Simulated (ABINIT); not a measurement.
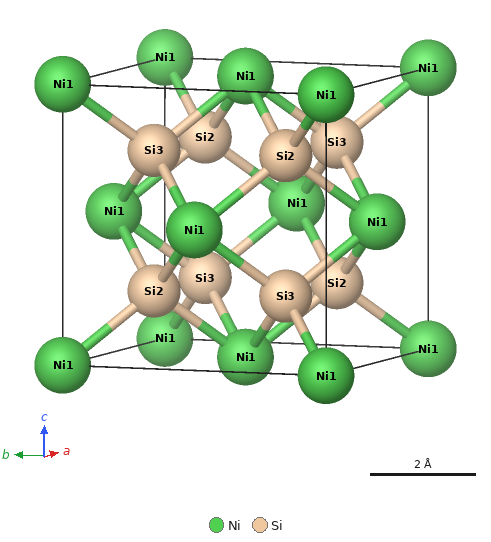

*The structure (ball-and-stick view of the cell 4 times as large as that of the calculation, set on its symmetry axes, seen at an oblique angle; atoms are numbered from 1 in the order of the input). An atom can appear more than once, as a periodic image.*

Near neighbours in the periodic cell (some may lie outside the picture): Ni has 8 Si at 2.34 Å; Si has 4 Ni at 2.34 Å.

**Single-point calculation of NiSi₂**

- system: NiSi₂ (Fm-3m, 3 atoms in the cell)
- method: Kohn-Sham DFT of a periodic cell, HSE03, SPMS NC PBE v1.0, spin-polarised (ABINIT 10.8.3)

The structure derives from an entry of the Crystallography Open Database.

### Input
```
pp_dirpath "./"
pseudos "28_Ni_18_1.7_2.2_pbe_n_v1.0.psp8, 14_Si_4_1.9_1.9_pbe_n_v1.0.psp8"

acell 3*1.0 Angstrom
rprim
     0.0000000000     2.7030000000     2.7030000000
     2.7030000000     0.0000000000     2.7030000000
     2.7030000000     2.7030000000     0.0000000000
ntypat 2
znucl 28 14
natom 3
typat 1 2 2
xcart
     0.0000000000     0.0000000000     0.0000000000
     7.6618945723     7.6618945723     7.6618945723
     2.5539648574     2.5539648574     2.5539648574

ecut 30.0

kptopt 1
ngkpt 3 3 3
nshiftk 1
shiftk 0.0 0.0 0.0

ixc -427

nband 18
occopt 3
tsmear 0.00183747

nsppol 2
spinat
     0.0000000000     0.0000000000     1.0000000000
     0.0000000000     0.0000000000     0.0000000000
     0.0000000000     0.0000000000     0.0000000000

nstep 60
toldfe 1.0e-7

iomode 3
prtwf 0
prtden 0
prteig 0
prtebands 0
enunit 1
```

Hardware: 4 threads of Arm Neoverse V2, 24 GiB of memory available, shared host.

Launch command:
```bash
mpirun --bind-to none -np 4 abinit run.abi > log 2>&1
```

### The program's output
```
.Version 10.8.3 of ABINIT
 Symmetries : space group Fm -3 m (#225); Bravais cF (face-center cubic)
================================================================================
 Values of the parameters that define the memory need of the present run
     intxc =       0    ionmov =       0      iscf =       7    lmnmax =       6
     lnmax =       6     mgfft =      36  mpssoang =       3    mqgrid =    3001
     natom =       3  nloc_mem =       1    nspden =       2   nspinor =       1
    nsppol =       2      nsym =      48    n1xccc =    2501    ntypat =       2
    occopt =       3   xclevel =       2
       mpw =        2121          nfft =       46656          nkpt =           4
================================================================================
================================================================================

--------------------------------------------------------------------------------
------------- Echo of variables that govern the present computation ------------
--------------------------------------------------------------------------------
 -outvars: echo values of preprocessed input variables --------
            acell      1.8897261259E+00  1.8897261259E+00  1.8897261259E+00 Bohr
              amu      5.86900000E+01  2.80855000E+01
             ecut      3.00000000E+01 Hartree
           enunit           1
              ixc        -427
         kptrlatt        3    0    0      0    3    0      0    0    3
          kptrlen      2.16711104E+01
            natom           3
            nband          18
          nbandhf          18
            ngfft          36      36      36
             nkpt           4
           nkpthf          27
           nspden           2
           nsppol           2
            nstep          60
             nsym          48
           ntypat           2
           occopt           3
           prtden           0
        prtebands           0
           prteig           0
            prtwf           0
            rprim      0.0000000000E+00  2.7030000000E+00  2.7030000000E+00
                       2.7030000000E+00  0.0000000000E+00  2.7030000000E+00
                       2.7030000000E+00  2.7030000000E+00  0.0000000000E+00
          spgroup         225
           spinat      0.0000000000E+00  0.0000000000E+00  1.0000000000E+00
                       0.0000000000E+00  0.0000000000E+00  0.0000000000E+00
                       0.0000000000E+00  0.0000000000E+00  0.0000000000E+00
           toldfe      1.00000000E-07 Hartree
           tsmear      1.83747000E-03 Hartree
            typat      1  2  2
          usefock           1
           xangst      0.0000000000E+00  0.0000000000E+00  0.0000000000E+00
                       4.0545000000E+00  4.0545000000E+00  4.0545000000E+00
                       1.3515000000E+00  1.3515000000E+00  1.3515000000E+00
            xcart      0.0000000000E+00  0.0000000000E+00  0.0000000000E+00
                       7.6618945775E+00  7.6618945775E+00  7.6618945775E+00
                       2.5539648592E+00  2.5539648592E+00  2.5539648592E+00
             xred      0.0000000000E+00  0.0000000000E+00  0.0000000000E+00
                       7.5000000000E-01  7.5000000000E-01  7.5000000000E-01
                       2.5000000000E-01  2.5000000000E-01  2.5000000000E-01
            znucl       28.00000   14.00000

================================================================================

 chkinp: Checking input parameters for consistency.

================================================================================
== DATASET  1 ==================================================================

--- !DatasetInfo
iteration_state: {dtset: 1, }
dimensions: {natom: 3, nkpt: 4, mband: 18, nsppol: 2, nspinor: 1, nspden: 2, mpw: 2121, }
cutoff_energies: {ecut:  30.0, pawecutdg:  -1.0, }
electrons: {nelect:   2.60000000E+01, charge:   0.00000000E+00, occopt:   3.00000000E+00, tsmear:   1.83747000E-03, }
meta: {optdriver: 0, ionmov: 0, optcell: 0, iscf: 7, paral_kgb: 0, }
...

 Real(R)+Recip(G) space primitive vectors, cartesian coordinates (Bohr,Bohr^-1):
 R(1)=  0.0000000  5.1079297  5.1079297  G(1)= -0.0978870  0.0978870  0.0978870
 R(2)=  5.1079297  0.0000000  5.1079297  G(2)=  0.0978870 -0.0978870  0.0978870
 R(3)=  5.1079297  5.1079297  0.0000000  G(3)=  0.0978870  0.0978870 -0.0978870
 Unit cell volume ucvol=  2.6654144E+02 bohr^3
 Angles (23,13,12)=  6.00000000E+01  6.00000000E+01  6.00000000E+01 degrees

 getcut: wavevector=  0.0000  0.0000  0.0000  ngfft=  36  36  36
         ecut(hartree)=     30.000   => boxcut(ratio)=   2.02124

--- Pseudopotential description ------------------------------------------------
- pspini: atom type   1  psp file is ./28_Ni_18_1.7_2.2_pbe_n_v1.0.psp8
    8   11    2    4       600   0.00000      pspcod,pspxc,lmax,lloc,mmax,r2well
    5.99000000000000    3.00000000000000    0.00000000000000   rchrg,fchrg,qchrg
     nproj     2     2     2
     extension_switch     1

- pspini: atom type   2  psp file is ./14_Si_4_1.9_1.9_pbe_n_v1.0.psp8
    8   11    2    4       600   0.00000      pspcod,pspxc,lmax,lloc,mmax,r2well
    5.99000000000000    4.00000000000000    0.00000000000000   rchrg,fchrg,qchrg
     nproj     2     2     2
     extension_switch     1

   1.00616946E+03                                ecore*ucvol(ha*bohr**3)
--------------------------------------------------------------------------------

================================================================================

--- !BeginCycle
iteration_state: {dtset: 1, }
solver: {iscf: 7, nstep: 60, nline: 4, wfoptalg: 0, }
tolerances: {toldfe: 1.00E-07, }
...

     iter   Etot(hartree)      deltaE(h)  residm     vres2   difmagsph maxmagsph
 ETOT  1  -159.38191764050    -1.594E+02 1.169E-01 9.911E+03 3.572E-01 3.572E-01
 ETOT  2  -160.26051116675    -8.786E-01 2.062E-02 3.424E+04 3.012E-01 5.601E-02
 ETOT  3  -163.12866062905    -2.868E+00 2.472E-02 1.303E+04 1.079E-02 4.522E-02
 ETOT  4  -163.77959962277    -6.509E-01 2.580E-03 8.320E+03 4.327E-03 4.090E-02
 ETOT  5  -164.49908748491    -7.195E-01 8.924E-03 2.571E+03 3.217E-03 3.771E-02
 ETOT  6  -164.92549968263    -4.264E-01 4.951E-03 4.178E+01 1.569E-02 5.340E-02
 ETOT  7  -164.85249359012     7.301E-02 9.154E-04 6.977E+02 1.257E-02 4.083E-02
 ETOT  8  -164.91252531327    -6.003E-02 5.720E-04 2.625E+02 6.321E-03 3.519E-02
 ETOT  9  -164.95764452907    -4.512E-02 1.043E-03 4.740E-02 2.315E-02 5.766E-02
 ETOT 10  -164.95453609727     3.108E-03 5.528E-04 4.749E+01 5.711E-02 1.148E-01
 ETOT 11  -164.93531141045     1.922E-02 5.244E-04 1.684E+02 3.895E-02 1.537E-01
 ETOT 12  -164.92751696323     7.794E-03 4.509E-04 2.080E+02 7.466E-03 1.612E-01
 ETOT 13  -164.92335747140     4.159E-03 1.270E-04 2.294E+02 2.551E-03 1.586E-01
 ETOT 14  -164.91831599953     5.041E-03 1.292E-04 2.548E+02 7.834E-03 1.508E-01
 ETOT 15  -164.88655611228     3.176E-02 6.684E-05 4.453E+02 1.560E-02 1.352E-01
 ETOT 16  -164.86805786814     1.850E-02 7.146E-05 5.457E+02 1.600E-02 1.192E-01
 ETOT 17  -164.87371406718    -5.656E-03 4.698E-05 5.045E+02 1.286E-03 1.179E-01
 ETOT 18  -164.94768587817    -7.397E-02 2.973E-04 5.891E+01 4.666E-02 1.646E-01
 ETOT 19  -164.95768607971    -1.000E-02 4.085E-05 2.906E+01 1.634E-02 1.809E-01
 ETOT 20  -164.96270717803    -5.021E-03 9.149E-05 8.357E-01 7.461E-03 1.884E-01
 ETOT 21  -164.95714266145     5.565E-03 6.009E-05 3.896E+01 5.194E-03 1.832E-01
 ETOT 22  -164.95241393811     4.729E-03 1.536E-05 6.712E+01 7.010E-03 1.762E-01
 ETOT 23  -164.94438790583     8.026E-03 1.700E-05 1.165E+02 1.086E-02 1.653E-01
 ETOT 24  -164.96104118601    -1.665E-02 1.447E-04 6.074E+00 2.547E-02 1.908E-01
 ETOT 25  -164.96309327234    -2.052E-03 4.274E-05 2.846E-02 6.432E-03 1.972E-01
 ETOT 26  -164.96317593856    -8.267E-05 2.136E-05 1.821E-01 2.610E-03 1.998E-01
 ETOT 27  -164.96316879226     7.146E-06 1.657E-05 2.214E-01 6.183E-04 2.004E-01
 ETOT 28  -164.96314776268     2.103E-05 1.839E-05 3.560E-01 1.407E-04 2.006E-01
 ETOT 29  -164.96316212503    -1.436E-05 1.826E-05 2.544E-01 1.845E-04 2.008E-01
 ETOT 30  -164.96319333476    -3.121E-05 1.635E-05 6.513E-02 3.018E-04 2.011E-01
 ETOT 31  -164.96320521379    -1.188E-05 2.024E-05 6.521E-03 4.332E-04 2.015E-01
 ETOT 32  -164.96320667749    -1.464E-06 1.623E-05 1.934E-03 8.603E-05 2.016E-01
 ETOT 33  -164.96320705880    -3.813E-07 1.833E-05 5.808E-05 9.676E-06 2.016E-01
 ETOT 34  -164.96320711271    -5.391E-08 1.532E-05 1.021E-04 1.138E-05 2.016E-01
 ETOT 35  -164.96320708183     3.088E-08 1.678E-05 3.587E-04 1.863E-05 2.016E-01

 At SCF step   35, etot is converged :
  for the second time, diff in etot=  3.088E-08 < toldfe=  1.000E-07

 Cartesian components of stress tensor (hartree/bohr^3)
  sigma(1 1)=  2.29410887E-04  sigma(3 2)=  0.00000000E+00
  sigma(2 2)=  2.29410887E-04  sigma(3 1)=  0.00000000E+00
  sigma(3 3)=  2.29410887E-04  sigma(2 1)=  0.00000000E+00

--- !ResultsGS
iteration_state: {dtset: 1, }
comment   : Summary of ground state results
lattice_vectors:
- [  0.0000000,   5.1079297,   5.1079297, ]
- [  5.1079297,   0.0000000,   5.1079297, ]
- [  5.1079297,   5.1079297,   0.0000000, ]
lattice_lengths: [   7.22370,    7.22370,    7.22370, ]
lattice_angles: [ 60.000,  60.000,  60.000, ] # degrees, (23, 13, 12)
lattice_volume:   2.6654144E+02
convergence: {deltae:  3.088E-08, res2:  3.587E-04, residm:  1.678E-05, diffor: null, }
etotal    :  -1.64963207E+02
entropy   :   0.00000000E+00
fermie    :   3.30273731E-01
cartesian_stress_tensor: # hartree/bohr^3
- [  2.29410887E-04,   0.00000000E+00,   0.00000000E+00, ]
- [  0.00000000E+00,   2.29410887E-04,   0.00000000E+00, ]
- [  0.00000000E+00,   0.00000000E+00,   2.29410887E-04, ]
pressure_GPa:  -6.7495E+00
xred      :
- [  0.0000E+00,   0.0000E+00,   0.0000E+00, Ni]
- [  7.5000E-01,   7.5000E-01,   7.5000E-01, Si]
- [  2.5000E-01,   2.5000E-01,   2.5000E-01, Si]
cartesian_forces: # hartree/bohr
- [  1.12458670E-27,  -1.12458670E-27,  -1.12458670E-27, ]
- [  1.46196271E-26,   8.99669357E-27,  -2.47409073E-26, ]
- [ -1.57442138E-26,  -7.87210688E-27,   2.58654940E-26, ]
force_length_stats: {min:   1.94784130E-27, max:   3.12869640E-26, mean:   2.11159003E-26, }
...

 Integrated electronic and magnetization densities in atomic spheres:
 ------------------------------------------------------------------------------------------------------------
 Radius=ratsph(iatom), smearing ratsm=  0.0000. Diff(up-dn)=approximate z local magnetic moment.
    Atom    Radius    up_density   dn_density  Total(up+dn)  Diff(up-dn)
    1 Ni   2.00000     8.407976     8.206425     16.614401     0.201550
    2 Si   2.00000     0.869746     0.848529      1.718274     0.021217
    3 Si   2.00000     0.869746     0.848529      1.718274     0.021217
 ------------------------------------------------------------------------------------------------------------
  Sum:                10.147467     9.903483     20.050950     0.243984
 Total magnetization (from the atomic spheres):                0.243984
 Total magnetization (exact up - dn):                          0.221974

================================================================================

 ----iterations are completed or convergence reached----

 Mean square residual over all n,k,spin=   19.040E-08; max=  16.776E-06
 reduced coordinates (array xred) for    3 atoms
       0.000000000000      0.000000000000      0.000000000000
       0.750000000000      0.750000000000      0.750000000000
       0.250000000000      0.250000000000      0.250000000000
 rms dE/dt=  7.4455E-26; max dE/dt=  1.2063E-25; dE/dt below (all hartree)
    1       0.000000000000      0.000000000000      0.000000000000
    2       0.000000000000      0.000000000000     -0.000000000000
    3      -0.000000000000     -0.000000000000      0.000000000000

 cartesian coordinates (angstrom) at end:
    1      0.00000000000000     0.00000000000000     0.00000000000000
    2      4.05450000000000     4.05450000000000     4.05450000000000
    3      1.35150000000000     1.35150000000000     1.35150000000000

 cartesian forces (hartree/bohr) at end:
    1      0.00000000000000    -0.00000000000000    -0.00000000000000
    2      0.00000000000000     0.00000000000000    -0.00000000000000
    3     -0.00000000000000    -0.00000000000000     0.00000000000000
 frms,max,avg= 1.4489286E-26 2.5865494E-26   0.000E+00  0.000E+00  0.000E+00 h/b

 cartesian forces (eV/Angstrom) at end:
    1      0.00000000000000    -0.00000000000000    -0.00000000000000
    2      0.00000000000000     0.00000000000000    -0.00000000000000
    3     -0.00000000000000    -0.00000000000000     0.00000000000000
 frms,max,avg= 7.4506904E-25 1.3300572E-24   0.000E+00  0.000E+00  0.000E+00 e/A
 length scales=  1.889726125908  1.889726125908  1.889726125908 bohr
              =  1.000000000000  1.000000000000  1.000000000000 angstroms
 Fermi (or HOMO) energy (eV) =   8.98721   Average Vxc (eV)=  -9.87519
 Eigenvalues (   eV  ) for nkpt=   4  k points, SPIN UP:
 kpt#   1, nband= 18, wtk=  0.03704, kpt=  0.0000  0.0000  0.0000 (reduced coord)
-101.40177  -59.93424  -59.93424  -59.93424   -6.01904    2.89749    2.89749    2.89749
   4.52544    4.52545    9.59691   11.22867   11.22867   11.22867   12.18377   12.18377
  12.18377   14.94380
 prteigrs : prtvol=0 or 1, do not print more k-points.

 Eigenvalues (   eV  ) for nkpt=   4  k points, SPIN DOWN:
 kpt#   1, nband= 18, wtk=  0.03704, kpt=  0.0000  0.0000  0.0000 (reduced coord)
-101.14980  -59.57849  -59.57849  -59.57849   -5.99203    3.20821    3.20821    3.20821
   4.65454    4.65454    9.76299   11.59235   11.59235   11.59235   12.13267   12.13267
  12.13267   14.98693
 prteigrs : prtvol=0 or 1, do not print more k-points.

--- !EnergyTerms
iteration_state     : {dtset: 1, }
comment             : Components of total free energy in Hartree
kinetic             :  6.73928353496025E+01
hartree             :  6.17655457409246E+01
xc                  : -1.85169053682617E+01
Ewald energy        : -9.28967318822433E+01
psp_core            :  3.77490819691161E+00
local_psp           : -1.73072778951176E+02
non_local_psp+x     : -1.34100731477645E+01
internal            : -1.64963200062007E+02
'-kT*entropy'       : -7.01982714700955E-06
total_energy        : -1.64963207081834E+02
...

--- !EnergyTermsDC
iteration_state     : {dtset: 1, }
comment             : '"Double-counting" decomposition of free energy'
band_energy         : -1.83332411234812E+01
Ewald energy        : -9.28967318822433E+01
psp_core            :  3.77490819691161E+00
xc_dc               : -5.75122187611517E+01
internal            : -1.64967283569965E+02
'-kT*entropy'       : -7.01982714700955E-06
total_energy_dc     : -1.64967290589792E+02
...

 Cartesian components of stress tensor (hartree/bohr^3)
  sigma(1 1)=  2.29410887E-04  sigma(3 2)=  0.00000000E+00
  sigma(2 2)=  2.29410887E-04  sigma(3 1)=  0.00000000E+00
  sigma(3 3)=  2.29410887E-04  sigma(2 1)=  0.00000000E+00

-Cartesian components of stress tensor (GPa)         [Pressure= -6.7495E+00 GPa]
- sigma(1 1)=  6.74950132E+00  sigma(3 2)=  0.00000000E+00
- sigma(2 2)=  6.74950132E+00  sigma(3 1)=  0.00000000E+00
- sigma(3 3)=  6.74950132E+00  sigma(2 1)=  0.00000000E+00

== END DATASET(S) ==============================================================
================================================================================

 -outvars: echo values of variables after computation  --------
            acell      1.8897261259E+00  1.8897261259E+00  1.8897261259E+00 Bohr
           etotal     -1.6496320708E+02
            fcart      1.1245866968E-27 -1.1245866968E-27 -1.1245866968E-27
                       1.4619627058E-26  8.9966935744E-27 -2.4740907329E-26
                      -1.5744213755E-26 -7.8721068776E-27  2.5865494026E-26
            rprim      0.0000000000E+00  2.7030000000E+00  2.7030000000E+00
                       2.7030000000E+00  0.0000000000E+00  2.7030000000E+00
                       2.7030000000E+00  2.7030000000E+00  0.0000000000E+00
           strten      2.2941088689E-04  2.2941088689E-04  2.2941088689E-04
                       0.0000000000E+00  0.0000000000E+00  0.0000000000E+00
           xangst      0.0000000000E+00  0.0000000000E+00  0.0000000000E+00
                       4.0545000000E+00  4.0545000000E+00  4.0545000000E+00
                       1.3515000000E+00  1.3515000000E+00  1.3515000000E+00
             xred      0.0000000000E+00  0.0000000000E+00  0.0000000000E+00
                       7.5000000000E-01  7.5000000000E-01  7.5000000000E-01
                       2.5000000000E-01  2.5000000000E-01  2.5000000000E-01
 Calculation completed.
```

### Summary

- outcome: converged
- space group (tolerance 0.01 Å): Fm-3m (225)
- electrons treated: 26
- free energy: −4488.8775 eV
- Fermi energy: 8.987 eV
- gap on the k-point mesh: none (metallic)
- net moment of the cell: 0.22 μB
- pressure: −6.75 GPa
- largest force (length of the vector): under 0.001 eV/Å
- wall time: 17 min (CPU time 69 min)
- peak memory: 0.36 GiB

### Notes

Points of doubt noted for this run: coarse exchange mesh; cutoff too low for stress; libxc hse convention. The k-point mesh is coarse for a cell of this size, so the results may not be converged.
